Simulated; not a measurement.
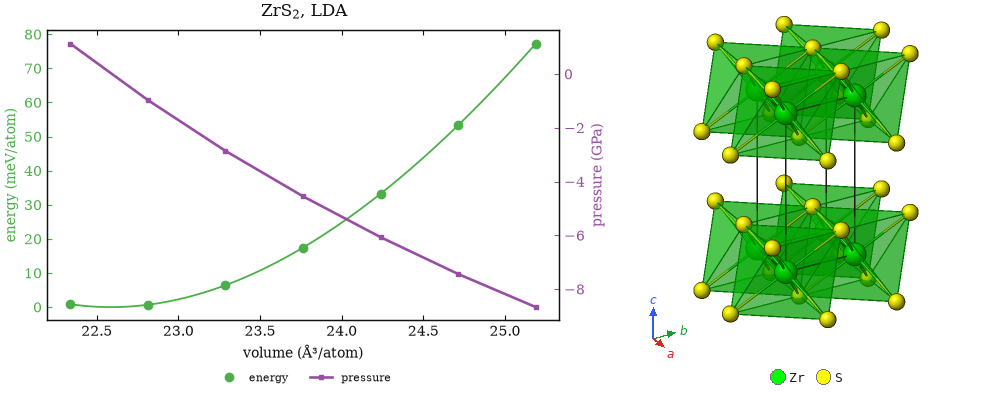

The plot gives the computed energy and pressure against volume for ZrS₂, space group P-3m1 (No. 164). The conventional cell is drawn beside the plot.

The given structure:
```
CELL_PARAMETERS angstrom
3.69138 0.00000 0.00000
-1.84569 3.19683 0.00000
0.00000 0.00000 6.04108
ATOMIC_POSITIONS crystal
Zr 0.00000 0.00000 0.00000
S 0.33333 0.66667 0.23791
S 0.66667 0.33333 0.76209
```

Method: plane-wave DFT, no spin polarisation; energies at scaled volumes of the given cell, shape and fractions fixed, counted from the fit's minimum, third-order Birch-Murnaghan fit. Level: LDA.

- k mesh: 8×8×5
- occupations: Fermi–Dirac
- smearing width: 0.05 eV
- potentials: built-in PAW
- wave cutoff: 420 eV
- density cutoff: 1680 eV

### Give the fitted equation-of-state parameters.

A third-order Birch–Murnaghan fit gives V0 = 22.59 Å³/atom, B0 = 99.5 GPa and B′ = 4.1.

### How does the pressure vary with volume?

It falls from 1.13 GPa at volume 22.34 Å³/atom to −8.67 GPa at 25.19 Å³/atom, and changes sign near 22.59 Å³/atom.

Keep in mind: the atomic fractions, and in a volume scan the shape, are frozen while scaling, which makes layered, chain and framework solids too stiff.

Cost: the LDA equation of state behind this (3 atoms in its input) took 8.1 s (wall time) on 2 threads of Arm Neoverse V2. The host was shared, and the program was a development build.
